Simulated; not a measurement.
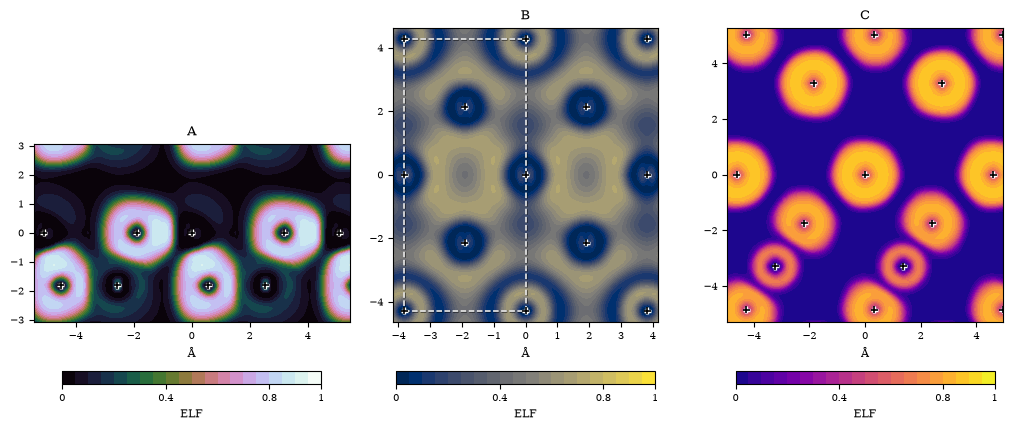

The ELF of 3 systems, each on a plane through atoms (crosses mark nuclei in the plane).

Theory: DFT r2SCAN, scalar-relativistic, plane waves, PAW.

System 1: K₂TiF₆, the (110) plane of the conventional cell. Space group P-3m1; computed without spin polarisation.

```xyz
9
Lattice="5.7011 0.0000 0.0000 -2.8505 4.9373 0.0000 0.0000 0.0000 4.6027" Properties=species:S:1:pos:R:3 pbc="T T T"
K     0.0000    3.2915    3.2234
K     2.8506    1.6457    1.3793
Ti    0.0000    0.0000    0.0000
F    -1.5029    4.1592    1.0428
F     0.0000    1.5561    1.0428
F     1.5029    4.1592    1.0428
F     4.3534    0.7781    3.5600
F     1.3476    0.7781    3.5600
F     2.8505    3.3811    3.5600
```

System 2: TiAl₃, the (010) plane of the conventional cell. Space group I4/mmm; a cell that goes back to a database of computed crystals (as listed there, or changed since), not necessarily the ambient phase; computed without spin polarisation.

```xyz
8
Lattice="3.8240 0.0000 0.0000 0.0000 3.8240 0.0000 0.0000 0.0000 8.5638" Properties=species:S:1:pos:R:3 pbc="T T T"
Ti    0.0000    0.0000    0.0000
Ti    1.9120    1.9120    4.2819
Al    0.0000    0.0000    4.2819
Al    1.9120    1.9120    0.0000
Al    0.0000    1.9120    2.1410
Al    1.9120    0.0000    6.4229
Al    1.9120    0.0000    2.1410
Al    0.0000    1.9120    6.4229
```

System 3: AlGaN₂, the (110) plane of the conventional cell. Space group P3m1; a cell that goes back to a database of computed crystals (as listed there, or changed since), not necessarily the ambient phase.

```
Al Ga N
1.0
     3.14336    0.00000    0.00000
    -1.57168    2.72223    0.00000
     0.00000    0.00000    5.09305
Al Ga N
1 1 2
Direct
  0.00000 0.00000 0.99931
  0.66667 0.33333 0.49730
  0.66667 0.33333 0.11220
  0.00000 0.00000 0.62758
```

### Which map belongs to which system?

Panel A is system 3, AlGaN₂: the plane holds Al, Ga and N. Al–N (1.89 Å): the ELF peaks at about 0.90 in the valence shell of N, 0.7 Å from its nucleus, and is about 0.90 at the midpoint. Panel B is system 2, TiAl₃: the plane holds Ti and Al. Ti–Al (2.87 Å): the ELF is about 0.40 at the midpoint. Panel C is system 1, K₂TiF₆: the plane holds K, Ti and F. Ti–F (1.87 Å): the ELF peaks at about 0.80 in the valence shell of F, 0.6 Å from its nucleus, and drops to about 0.15 between the two atoms; no shared electron pair shows on this line.

Wall times: r2SCAN single point (9 atoms), 74 s on 2 threads; r2SCAN cell relaxation (2 runs, 4 atoms), 38 s to 2.6 min each on one thread. They ran on various Arm Neoverse and Intel Xeon processors. Launch command of the longest: `dft run input.yaml --threads 1 --pin off --max-ram 2560MiB --backend cpu --events-out ev --progress --plain --runs-dir out`. The times give a sense of scale, and aren't a controlled comparison. The hosts were shared, and the program was a development build.
